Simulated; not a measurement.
# LaGe3Ir (I4mm): reference runs

Reference runs on LaGe3Ir: the cell as given and a disturbed copy, and energy against volume gives the equilibrium volume and stiffness.

Everything below comes from runs of the program. Logs are shortened: lines on timing, memory, paths and dates and some standing lists are left out, and cuts for length are marked.

### Step 1. Starting point

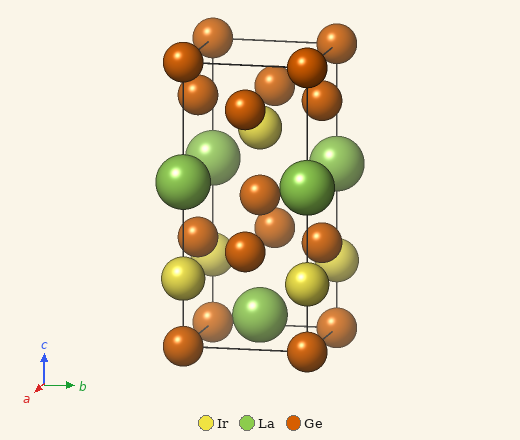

The structure, seen slightly off an axis (iridium yellow, lanthanum green, germanium orange).

The cell is a database's computed one.

### Step 2. Single point, PBE

File input.yaml:

```yaml
crystal:
  lattice:
    - [-2.2236166581, 2.2236166581, 5.0517630417]
    - [2.2236166581, -2.2236166581, 5.0517630417]
    - [2.2236166581, 2.2236166581, -5.0517630417]
  atoms:
    - { symbol: Ir, position: [0.23877015, 0.23877015, 0.0] }
    - { symbol: La, position: [0.57852601, 0.57852601, 0.0] }
    - { symbol: Ge, position: [0.00048547, 0.00048547, 0.0] }
    - { symbol: Ge, position: [0.84262793, 0.34262793, 0.5] }
    - { symbol: Ge, position: [0.34262793, 0.84262793, 0.5] }
hamiltonian:
  xc: pbe
  pseudopotentials: { kind: paw }
kpoints:
  mp_grid: { grid: [8, 8, 8] }
scf:
  occupations: { method: fermi_dirac, width: 0.05 }
output:
  forces: true
  stress: true
  eigenvalues: true
```

Potentials or basis: built-in PAW.

Started as:

```console
> dft run input.yaml --threads 2 --pin off --max-ram 5120MiB --backend cpu --events-out ev --progress --plain --runs-dir out
```

Output:

```text
Warning: RAYON_NUM_THREADS=2 ignored (pool sized by the plan → 2); use --threads N
Engine: dft, aarch64-unknown-linux-gnu
Pseudopotentials: kind: paw
Pseudopotential: Ir, paw, valence charge 17, recommended cutoff 420 eV (normal), Ir.paw
Pseudopotential: La, paw, valence charge 11, recommended cutoff 420 eV (normal), La.paw
Pseudopotential: Ge, paw, valence charge 14, recommended cutoff 420 eV (normal), Ge.paw
Functional definition: PBE
  parameter kappa = 0.804
  parameter beta = 0.06672455060314922
  exchange = pbe_x(kappa = kappa, mu = beta*pi^2/3)
  correlation = pbe_c(beta = beta)
Crystal: 5 atoms, lattice volume = 99.913 Å³
Basis set: ecut = 420 eV, 1977 PW (Γ), exchange–correlation on 80×80×80 points (8 copies of the dense FFT grid, shifted against one another)
Bands: 42, of which v1, the nominal top of the filled ones, is band 35 counted from 1 (34 counted from 0)
Symmetry: 8 space group operations
Space group: I4mm (ITA 107), of the structure as read, at distance tolerance 4.6e-5 Å
k-points: 59 of 512 (time reversal used)
Non-local potential: Ir, projectors of the file, l = 0: 3, l = 1: 2, l = 2: 2, l = 3: 1
Non-local potential: La, projectors of the file, l = 0: 3, l = 1: 2, l = 2: 2, l = 3: 3
Non-local potential: Ge, projectors of the file, l = 0: 2, l = 1: 2, l = 2: 3, l = 3: 1
PAW form: soft (Blöchl's): semilocal exchange-correlation on the pseudo side does not see the compensation charge
PAW one-centre angular grid: Ir, 590 points (default); XC on 64 Gauss nodes
PAW one-centre angular grid: La, 590 points (default); XC on 64 Gauss nodes
PAW one-centre angular grid: Ge, 590 points (default); XC on 64 Gauss nodes
Initial density: superposition of atomic densities (neutral atoms: chi_scale 0, normalization atom), corrected by the library's trained network
Initial wavefunctions: pseudopotential atomic-orbital guess
Functional: x = pbe(κ = 0.804, μ = 0.2195149727645171), c = pbe(β = 0.06672455060314922)
SCF iter   1: F=—  HF=-31073.960016 eV  |F-HF|=—  |Δ(HF+E_count)|=         —  Δρ=3.40e-3  dr2=1.04e-2  ethr=1.77e-3  ⟨swp⟩=5.7  Hψ=8231  notcnv=0
preconditioner: auto → Kerker (q_TF=auto, 2.571 Å⁻¹)  [metal: Δε(μ)=0.017 eV  Ē_g=17.338 eV  σ=0.050 eV  W_gap=0.09  n_scr=32 (ndim 8)  ℏωp=28.8 eV  f_vac=0.000  D(μ)=1.39/eV (n_scr^D=10)]
SCF iter   2: F=—  HF=-31073.960993 eV  |F-HF|=—  |Δ(HF+E_count)|=   9.78e-4  Δρ=1.96e-3  dr2=3.28e-3  ethr=1.48e-5  ⟨swp⟩=2.0  Hψ=4986  notcnv=0  defer=4
SCF iter   3: F=—  HF=-31073.961448 eV  |F-HF|=—  |Δ(HF+E_count)|=   4.55e-4  Δρ=8.09e-4  dr2=9.80e-4  ethr=4.68e-6  ⟨swp⟩=2.0  Hψ=3071  notcnv=0  defer=5
SCF iter   4: F=—  HF=-31073.961404 eV  |F-HF|=—  |Δ(HF+E_count)|=   4.43e-5  Δρ=1.90e-4  dr2=4.32e-5  ethr=1.40e-6  ⟨swp⟩=2.0  Hψ=3437  notcnv=0  defer=5
SCF iter   5: F=—  HF=-31073.961411 eV  |F-HF|=—  |Δ(HF+E_count)|=   6.52e-6  Δρ=6.08e-5  dr2=5.53e-6  ethr=6.17e-8  ⟨swp⟩=2.0  Hψ=4306  notcnv=0  defer=4
SCF iter   6: F=—  HF=-31073.961411 eV  |F-HF|=—  |Δ(HF+E_count)|=   3.89e-9  Δρ=2.88e-5  dr2=1.06e-6  ethr=7.90e-9  ⟨swp⟩=2.0  Hψ=4221  notcnv=0  defer=4
SCF iter   7: F=—  HF=-31073.961410 eV  |F-HF|=—  |Δ(HF+E_count)|=   4.94e-7  Δρ=1.18e-5  dr2=2.05e-7  ethr=1.51e-9  ⟨swp⟩=2.4  Hψ=4267  notcnv=0  defer=6
SCF iter   8: F=-31073.961410 eV  HF=-31073.961410 eV  |F-HF|=3.90e-9  |Δ(HF+E_count)|=   2.17e-8  Δρ=2.57e-6  dr2=1.14e-8  ethr=1.43e-10  ⟨swp⟩=7.9  Hψ=10071  notcnv=0
SCF 1 converged in 8 iterations: F = -31073.961410 eV  dr2 = 1.14e-8
SCF converged after 8 iterations
Free energy (F): -31073.961410 eV
Harris-Foulkes:  -31073.961410 eV  (|F-HF|=3.90e-9)
Internal energy: -31073.949715 eV  (E = F + TS)
E sigma→0 (E₀):  -31073.955563 eV
Entropy (-TS):   -0.011695 eV (-2.339 meV/atom)
Fermi energy:    14.120603 eV
--- Per-component energies (eV) ---
  E_band       = -499.297830
  E_kinetic    = 1152.152354
  E_local      = -8993.158506  (includes V_loc(G=0)·N_el)
  E_nonlocal   = 1423.537812
  E_hartree    = 3897.860926
  E_xc         = -636.506311
  E_vxc        = -644.906079  (∫ρ·V_xc dr)
  E_paw        = -20699.068788  (= ΣΔE_a)
  E_vpaw       = -1232.643469  (= ΣTr[D̂ρ^β])
  E_aug_tail   = 0.001012  (compensation charges beyond the density's cutoff)
  E_ewald      = -7218.768215
  E_smearing   = -0.011695  (= −TS)
  E_closure    = -0.000000  (closes the sum)
  Σ components = -31073.961410   (vs F -31073.961410, Δ=0.00e0)
--- Forces (eV/Å), atoms counted from 1 ---
  atom   1  Ir     0.00000000     0.00000000    -0.10178316
  atom   2  La     0.00000000     0.00000000     0.03122059
  atom   3  Ge    -0.00000000     0.00000000    -0.06200252
  atom   4  Ge    -0.00000000    -0.00000000     0.06624949
  atom   5  Ge     0.00000000    -0.00000000     0.06624949
  max |Σ_I F_I| component: 6.61e-5 eV/Å
--- Stress (GPa, compression-positive) ---
        2.097551       0.000000      -0.000000
        0.000000       2.097551       0.000000
       -0.000000       0.000000       2.376323
  P = ⅓ Tr σ = 2.1905 GPa (21.905 kbar)
--- Band table (eV; the first three rows and the last of 59) ---
  k-point 0: bands = ["-77.9347", "-34.8806", "-34.8806", "-34.8505", "-18.6635", "-10.5850", "-10.5684", "-10.5458", "-10.5446", "-10.5446", "-10.4654", "-10.4577", "-10.4417", "-10.4417", "-10.4349", "-10.3644", "-10.3433", "-10.3169", "-10.3033", "-10.3033", "-2.5187", "-2.3597", "-2.3597", "2.0100", "6.6455", "6.6585", "9.2326", "9.2326", "10.1192", "10.9263", "11.3486", "11.4843", "12.6567", "12.6567", "14.0733", "14.0733", "15.3773", "15.4422", "15.9843", "16.0129", "16.0129", "16.1526"]
  k-point 1: bands = ["-77.9347", "-34.8808", "-34.8808", "-34.8504", "-18.6605", "-10.5828", "-10.5610", "-10.5495", "-10.5435", "-10.5434", "-10.4731", "-10.4547", "-10.4465", "-10.4420", "-10.4343", "-10.3640", "-10.3428", "-10.3184", "-10.3038", "-10.3034", "-2.5119", "-2.4073", "-2.3886", "2.2866", "6.2905", "6.6423", "8.8670", "9.3956", "10.4631", "11.1428", "11.4059", "11.4368", "12.7540", "12.7843", "13.0321", "13.7423", "15.6126", "15.7421", "15.9779", "15.9920", "16.0201", "16.1724"]
  k-point 2: bands = ["-77.9347", "-34.8813", "-34.8813", "-34.8501", "-18.6536", "-10.5779", "-10.5574", "-10.5430", "-10.5420", "-10.5414", "-10.4922", "-10.4572", "-10.4464", "-10.4421", "-10.4329", "-10.3630", "-10.3400", "-10.3211", "-10.3059", "-10.3043", "-2.5223", "-2.4679", "-2.4577", "3.0079", "5.6619", "6.4596", "8.6012", "9.7774", "10.2240", "10.6469", "11.2980", "12.0595", "12.1883", "12.4408", "13.0441", "14.4217", "15.6277", "15.8911", "15.9626", "16.0001", "16.0850", "16.1610"]
  k-point 58: bands = ["-77.9347", "-34.8806", "-34.8806", "-34.8505", "-18.6620", "-10.5861", "-10.5681", "-10.5456", "-10.5446", "-10.5446", "-10.4654", "-10.4547", "-10.4416", "-10.4416", "-10.4362", "-10.3647", "-10.3427", "-10.3179", "-10.3031", "-10.3031", "-2.6604", "-2.3673", "-2.3673", "2.8514", "5.3152", "6.4680", "9.6719", "9.6759", "9.6759", "11.3941", "11.6788", "11.6788", "11.9368", "13.8525", "14.9572", "14.9572", "15.1174", "15.4777", "15.9574", "15.9588", "16.0903", "16.0903"]
```

It took 16 s on 2 threads of Arm Neoverse V1, shared host; peak memory 0.5 GiB.

Results:

```
Free energy            : -31073.9614 eV
Pressure               : 2.2 GPa
Largest force          : 0.102 eV/Å
Band gap on the k mesh : none (metal or under the smearing width)
```

Forces in eV/Å, atoms in the order of the input:
```
Ir   0.000  0.000 -0.102
La   0.000  0.000  0.031
Ge   0.000  0.000 -0.062
Ge   0.000  0.000  0.066
Ge   0.000  0.000  0.066
```

Stress tensor (GPa, compression positive):
```
2.10 0.00 0.00
0.00 2.10 0.00
0.00 0.00 2.38
```

Levels at points of the mesh, in eV from the Fermi level:
| k point | band 31 | band 32 | band 33 | band 34 | band 35 | band 36 | band 37 | band 38 | band 39 | band 40 |
| --- | --- | --- | --- | --- | --- | --- | --- | --- | --- | --- |
| (0.00, 0.00, 0.00) | -2.77 | -2.64 | -1.46 | -1.46 | -0.05 | -0.05 | 1.26 | 1.32 | 1.86 | 1.89 |
| (0.00, 0.00, -0.50) | -2.96 | -2.87 | -2.75 | -1.81 | -1.66 | 1.65 | 1.66 | 1.82 | 1.91 | 1.93 |
| (0.00, -0.50, 0.00) | -3.10 | -2.59 | -2.02 | -1.26 | -0.54 | 0.22 | 1.28 | 1.82 | 1.84 | 1.88 |
| (-0.50, -0.50, -0.50) | -2.44 | -2.44 | -2.18 | -0.27 | 0.84 | 0.84 | 1.00 | 1.36 | 1.84 | 1.84 |

The run has no spin-orbit coupling, so splittings on Ir, La are missing.

### Step 3. Single point, PBE (atoms moved at random, drawn with an rms of 0.05 Å)

File input.yaml:

```yaml
crystal:
  lattice:
    - [-2.2236166581, 2.2236166581, 5.0517630417]
    - [2.2236166581, -2.2236166581, 5.0517630417]
    - [2.2236166581, 2.2236166581, -5.0517630417]
  atoms:
    - { symbol: Ir, position: [0.247824, 0.245306, 0.004806] }
    - { symbol: La, position: [0.581444, 0.571917, 0.00042] }
    - { symbol: Ge, position: [-0.00228, 0.008917, 0.002324] }
    - { symbol: Ge, position: [0.851686, 0.342635, 0.508746] }
    - { symbol: Ge, position: [0.334235, 0.847586, 0.493846] }
hamiltonian:
  xc: pbe
  pseudopotentials: { kind: paw }
kpoints:
  mp_grid: { grid: [8, 8, 8] }
scf:
  occupations: { method: fermi_dirac, width: 0.05 }
output:
  forces: true
  stress: true
  eigenvalues: true
```

Potentials or basis: built-in PAW.

Started as:

```console
> dft run input.yaml --threads 2 --pin off --max-ram 5120MiB --backend cpu --events-out ev --progress --plain --runs-dir out
```

Run time: 68 s. Hardware: 2 threads of Arm Neoverse V1, shared host; peak memory 0.97 GiB.

Results (log left out):

```yaml
Free_energy: -31073.9155 eV
Pressure: 2.8 GPa
Largest_force: 0.874 eV/Å
Band_gap_on_the_k_mesh: none (metal or under the smearing width)
```

Forces in eV/Å, atoms in the order of the input:
```
Ir   0.129  0.258 -0.825
La   0.198 -0.093  0.261
Ge  -0.220  0.127  0.198
Ge   0.090 -0.487  0.227
Ge  -0.197  0.195  0.139
```

Stress tensor (GPa, compression positive):
```
 2.93 -0.04 -0.16
-0.04  3.12 -0.23
-0.16 -0.23  2.22
```

Levels at points of the mesh, in eV from the Fermi level:
```csv
k point,band 31,band 32,band 33,band 34,band 35,band 36,band 37,band 38,band 39,band 40
"(0.00, 0.00, 0.00)",-2.79,-2.63,-1.47,-1.46,-0.06,-0.03,1.28,1.33,1.89,1.94
"(0.00, 0.00, -0.50)",-2.92,-2.89,-2.74,-1.73,-1.59,1.65,1.70,1.85,1.93,1.96
"(0.00, -0.50, 0.00)",-3.08,-2.60,-2.00,-1.29,-0.56,0.19,1.31,1.86,1.89,1.90
"(0.00, -0.50, -0.50)",-3.13,-2.59,-1.96,-1.21,-0.57,0.31,1.30,1.84,1.88,1.90
"(-0.50, 0.00, 0.00)",-3.09,-2.57,-2.03,-1.22,-0.57,0.22,1.25,1.87,1.90,1.91
"(-0.50, 0.00, -0.50)",-3.11,-2.54,-2.02,-1.20,-0.57,0.31,1.26,1.84,1.90,1.91
"(-0.50, -0.50, 0.00)",-2.90,-2.88,-2.77,-1.74,-1.58,1.65,1.70,1.86,1.94,1.95
"(-0.50, -0.50, -0.50)",-2.39,-2.38,-2.16,-0.27,0.86,0.88,1.06,1.47,1.86,1.88
```

### Step 4. Single point, PBE, 18.78 Å³/atom (volume scaled by 0.94)

File input.yaml:

```yaml
crystal:
  lattice:
    - [-2.1782239894, 2.1782239894, 4.9486369002]
    - [2.1782239894, -2.1782239894, 4.9486369002]
    - [2.1782239894, 2.1782239894, -4.9486369002]
  atoms:
    - { symbol: Ir, position: [0.23877015, 0.23877015, 0.0] }
    - { symbol: La, position: [0.57852601, 0.57852601, 0.0] }
    - { symbol: Ge, position: [0.00048547, 0.00048547, 0.0] }
    - { symbol: Ge, position: [0.84262793, 0.34262793, 0.5] }
    - { symbol: Ge, position: [0.34262793, 0.84262793, 0.5] }
hamiltonian:
  xc: pbe
  pseudopotentials: { kind: paw }
kpoints:
  mp_grid: { grid: [8, 8, 8] }
scf:
  occupations: { method: fermi_dirac, width: 0.05 }
output:
  forces: true
  stress: true
  eigenvalues: true
  write_density: true
  write_potential: true
  elf: true
  volumetric_format: npy
```

Started as:

```console
> dft run input.yaml --threads 2 --pin off --max-ram 5120MiB --backend cpu --events-out ev --progress --plain --runs-dir out
```

Run time: 21 s. Hardware: 2 threads of Arm Neoverse V1, shared host; peak memory 0.5 GiB.

Results (log left out):

```yaml
Free_energy: -31073.7265 eV
Pressure: 10.9 GPa
Largest_force: 0.412 eV/Å
Band_gap_on_the_k_mesh: none (metal or under the smearing width)
```

### Step 5. Single point, PBE, 19.18 Å³/atom (volume scaled by 0.96)

input.yaml: that of step 4 with these lines changed.

```diff
@@ -2,5 +2,5 @@
   lattice:
-    - [-2.1782239894, 2.1782239894, 4.9486369002]
-    - [2.1782239894, -2.1782239894, 4.9486369002]
-    - [2.1782239894, 2.1782239894, -4.9486369002]
+    - [-2.1935641004, 2.1935641004, 4.983487604]
+    - [2.1935641004, -2.1935641004, 4.983487604]
+    - [2.1935641004, 2.1935641004, -4.983487604]
   atoms:
@@ -22,5 +22 @@
   eigenvalues: true
-  write_density: true
-  write_potential: true
-  elf: true
-  volumetric_format: npy
```

Started as:

```console
> dft run input.yaml --threads 2 --pin off --max-ram 5120MiB --backend cpu --events-out ev --progress --plain --runs-dir out
```

It took 15 s on 2 threads of Arm Neoverse V1, shared host; peak memory 0.49 GiB.

The run converged. Its results:

```yaml
Free_energy: -31073.8414 eV
Pressure: 7.6 GPa
Largest_force: 0.285 eV/Å
Band_gap_on_the_k_mesh: none (metal or under the smearing width)
```

### Step 6. Single point, PBE, 19.58 Å³/atom (volume scaled by 0.98)

input.yaml: that of step 5 with these lines changed.

```diff
@@ -2,5 +2,5 @@
   lattice:
-    - [-2.1935641004, 2.1935641004, 4.983487604]
-    - [2.1935641004, -2.1935641004, 4.983487604]
-    - [2.1935641004, 2.1935641004, -4.983487604]
+    - [-2.2086926067, 2.2086926067, 5.0178575702]
+    - [2.2086926067, -2.2086926067, 5.0178575702]
+    - [2.2086926067, 2.2086926067, -5.0178575702]
   atoms:
```

Potentials or basis: built-in PAW.

Started as:

```console
> dft run input.yaml --threads 2 --pin off --max-ram 5120MiB --backend cpu --events-out ev --progress --plain --runs-dir out
```

It took 16 s on 2 threads of Arm Neoverse V1, shared host; peak memory 0.49 GiB.

Results (log left out):

| Quantity | Value |
| --- | --- |
| Free energy | -31073.9184 eV |
| Pressure | 4.8 GPa |
| Largest force | 0.169 eV/Å |
| Band gap on the k mesh | none (metal or under the smearing width) |

### Step 7. Single point, PBE, 19.98 Å³/atom

input.yaml: that of step 6 with these lines changed.

```diff
@@ -2,5 +2,5 @@
   lattice:
-    - [-2.2086926067, 2.2086926067, 5.0178575702]
-    - [2.2086926067, -2.2086926067, 5.0178575702]
-    - [2.2086926067, 2.2086926067, -5.0178575702]
+    - [-2.2236166581, 2.2236166581, 5.0517630417]
+    - [2.2236166581, -2.2236166581, 5.0517630417]
+    - [2.2236166581, 2.2236166581, -5.0517630417]
   atoms:
```

Started as:

```console
> dft run input.yaml --threads 2 --pin off --max-ram 5120MiB --backend cpu --events-out ev --progress --plain --runs-dir out
```

Wall time 16 s (2 threads of Arm Neoverse V1, shared host); peak memory 0.5 GiB.

Results (log left out):

```
Free energy            : -31073.9614 eV
Pressure               : 2.2 GPa
Largest force          : 0.102 eV/Å
Band gap on the k mesh : none (metal or under the smearing width)
```

### Step 8. Single point, PBE, 20.38 Å³/atom (volume scaled by 1.02)

input.yaml: that of step 7 with these lines changed.

```diff
@@ -2,5 +2,5 @@
   lattice:
-    - [-2.2236166581, 2.2236166581, 5.0517630417]
-    - [2.2236166581, -2.2236166581, 5.0517630417]
-    - [2.2236166581, 2.2236166581, -5.0517630417]
+    - [-2.2383430254, 2.2383430254, 5.0852194011]
+    - [2.2383430254, -2.2383430254, 5.0852194011]
+    - [2.2383430254, 2.2383430254, -5.0852194011]
   atoms:
```

Started as:

```console
> dft run input.yaml --threads 2 --pin off --max-ram 5120MiB --backend cpu --events-out ev --progress --plain --runs-dir out
```

Wall time 17 s (2 threads of Arm Neoverse V1, shared host); peak memory 0.52 GiB.

The run converged. Its results:

* Free energy: -31073.9741 eV
* Pressure: -0.1 GPa
* Largest force: 0.042 eV/Å
* Band gap on the k mesh: none (metal or under the smearing width)

### Step 9. Single point, PBE, 20.78 Å³/atom (volume scaled by 1.04)

input.yaml: that of step 8 with these lines changed.

```diff
@@ -2,5 +2,5 @@
   lattice:
-    - [-2.2383430254, 2.2383430254, 5.0852194011]
-    - [2.2383430254, -2.2383430254, 5.0852194011]
-    - [2.2383430254, 2.2383430254, -5.0852194011]
+    - [-2.2528781276, 2.2528781276, 5.1182412316]
+    - [2.2528781276, -2.2528781276, 5.1182412316]
+    - [2.2528781276, 2.2528781276, -5.1182412316]
   atoms:
```

Potentials or basis: built-in PAW.

Started as:

```console
> dft run input.yaml --threads 2 --pin off --max-ram 5120MiB --backend cpu --events-out ev --progress --plain --runs-dir out
```

Wall time 15 s (2 threads of Arm Neoverse V1, shared host); peak memory 0.52 GiB.

The run converged. Its results:

```
Free energy            : -31073.9598 eV
Pressure               : -2.2 GPa
Largest force          : 0.126 eV/Å
Band gap on the k mesh : none (metal or under the smearing width)
```

(Part 1 of 2 ends here.)
